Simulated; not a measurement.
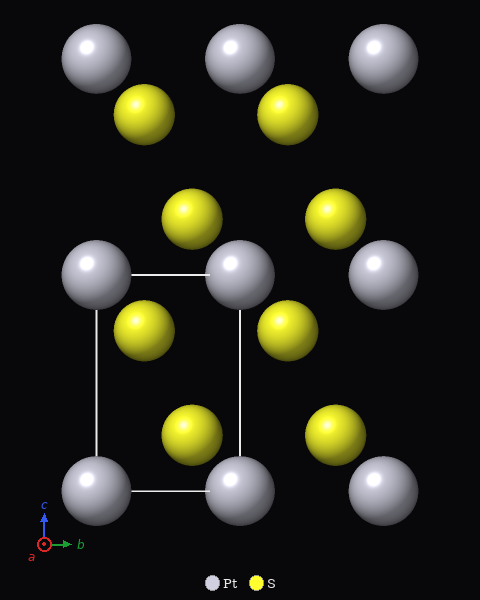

The picture looks along a close-packed row of the hexagonal mesh; c points upwards. Every atom sits on one of the three columns of the mesh; call them A, B, C in the order in which they first turn up. The sequence starts with the first layer at or above the cell's origin.

System PtS₂ (space group P-3m1, No. 164); source of the atomic positions: coordinates from a relaxation with the program, DFT PBE+D3(BJ), scalar-relativistic, plane waves, PAW.

Give the sequence of layers in one repeat, with element and column.

Answer. Pt(A) – S(B) – S(C) (three layers in 4.67 Å).

How are the S layers alone stacked?

Answer. S layers alone: BC, the hexagonal close-packed type.

Which positions between or in the S layers do the other atoms fill?

Answer. Pt: one octahedral site in each hexagonal cell. One of the two gaps between S layers is empty, 2.26 Å wide.

Heights of the layers:

```
layer  atoms (column)  height (Å)  to next (Å)
    1           Pt(A)        0.00         1.21
    2            S(B)        1.21         2.26
    3            S(C)        3.46         1.21
```

The PBE+D3(BJ) cell relaxation behind this (3 atoms in its input) took 33 s (wall time) on one thread of Arm Neoverse V1, with a peak memory of 0.36 GiB. The command was `dft run input.yaml --threads 1 --pin off --max-ram 2048MiB --backend cpu --events-out ev --progress --plain --runs-dir out`. The host was shared, so the time is rough. The program was a development build.
